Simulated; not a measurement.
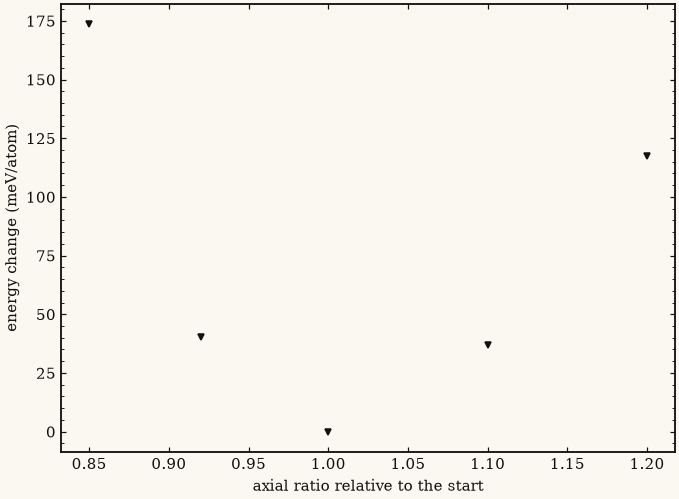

The plot gives the computed energy change against relative axial ratio for Cu, space group Cmcm (No. 63).

The given structure:
```yaml
crystal:
  lattice:
    - [1.21480, -3.95985, 0.00000]
    - [1.21480, 3.95985, 0.00000]
    - [0.00000, 0.00000, 2.46771]
  atoms:
    - { symbol: Cu, position: [0.13385, 0.86615, 0.25000] }
    - { symbol: Cu, position: [0.86615, 0.13385, 0.75000] }
```

Method: deformation of a crystal at fixed volume, lengths along the axis scaled against those across it, fractional coordinates fixed, by plane-wave density functional theory with PAW datasets, free energies less that of the undisturbed cell; scalar-relativistic. Level: PBEsol, no spin polarisation.

- wave cutoff: 420 eV
- k mesh: 28×28×26
- occupations: Gaussian
- smearing width: 0.15 eV
- k shift: (0, 0, 0) (mesh steps)
- start: relaxed
- path: axial
- axis direction: (0, 0, 1) (Cartesian unit vector)

The points at relative axial ratio 0.96 and 1.05 are left out of the plot. What values does the calculation give there?

```json
{"axial ratio relative to the start": "0.96", "energy change (meV/atom)": "9"}
{"axial ratio relative to the start": "1.05", "energy change (meV/atom)": "10"}
```

Limits of the calculation: the atomic fractions, and in a volume scan the shape, are frozen while scaling, which makes layered, chain and framework solids too stiff.

Run times: 7 of the runs behind this (PBEsol single point; inputs of 2 atoms) needed 37 to 58 s of wall time each (median 41 s), on one thread of Intel Xeon 6975P-C (Granite Rapids). Launch command: `dft run input.yaml --threads 1 --pin off --max-ram 2560MiB --backend cpu --events-out ev --progress --plain --runs-dir out`. The hosts were shared, so the times are rough. The program was a development build.
